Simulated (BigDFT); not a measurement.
System: Al, space group Im-3m (No. 229).

Starting cell:
```yaml
crystal:
  lattice:
    - [3.18244, 0.00000, 0.00000]
    - [0.00000, 3.18244, 0.00000]
    - [0.00000, 0.00000, 3.18244]
  atoms:
    - { symbol: Al, position: [0.00000, 0.00000, 0.00000] }
    - { symbol: Al, position: [0.50000, 0.50000, 0.50000] }
```

Computed with BigDFT 1.9.6: DFT in wavelets with pseudopotentials, no spin polarisation; energies at scaled volumes of the given cell, shape and fractions fixed, counted from the fit's minimum, third-order Birch-Murnaghan fit. Level: PBE.

| setting | value |
| --- | --- |
| k mesh | 7×7×7 |
| occupations | Fermi–Dirac |
| smearing width | 0.05 eV |
| potentials | GTH PBE |
| program settings | supercell 0,1,1,1,0,1,1,1,0, grid points 14,14,14 |

What does the calculation give for the energy and pressure against volume? The volume takes the values 15.15, 15.47, 15.79, 16.12, 16.44, 16.76, 17.08 Å³/atom.

A third-order Birch–Murnaghan fit gives V0 = 17.04 Å³/atom, B0 = 59.8 GPa and B′ = 3.4. The energy falls from 46.28 meV/atom at volume 15.15 Å³/atom to 0.03 meV/atom at 17.08 Å³/atom. The pressure falls from 8.62 GPa at volume 15.15 Å³/atom to −0.18 GPa at 17.08 Å³/atom, and changes sign near 17.03 Å³/atom.

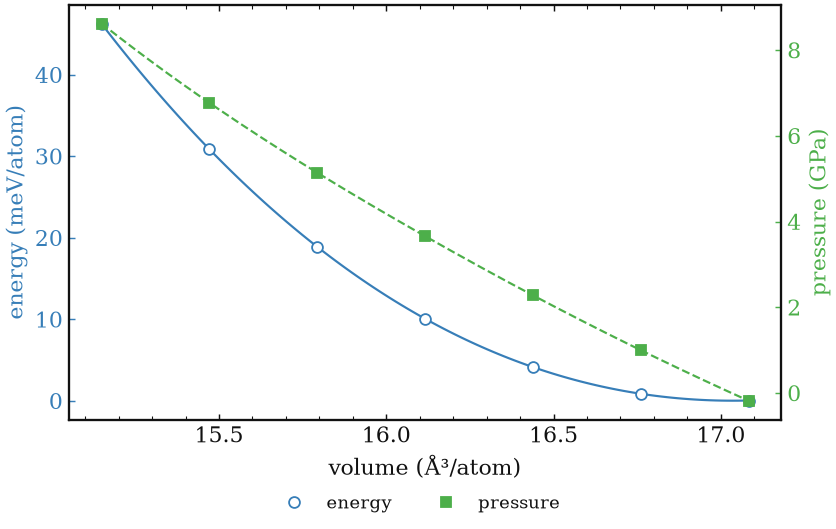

Note: the fit and the printed pressures may not fully agree, or the minimum may lie near the end of the range.

Cost: the PBE equation of state behind this took 14 min (wall time) on one thread of Intel Xeon Platinum 8375C (Ice Lake). Launch command: `OMP_NUM_THREADS=1 bigdft`. The host was shared, so the time is rough.
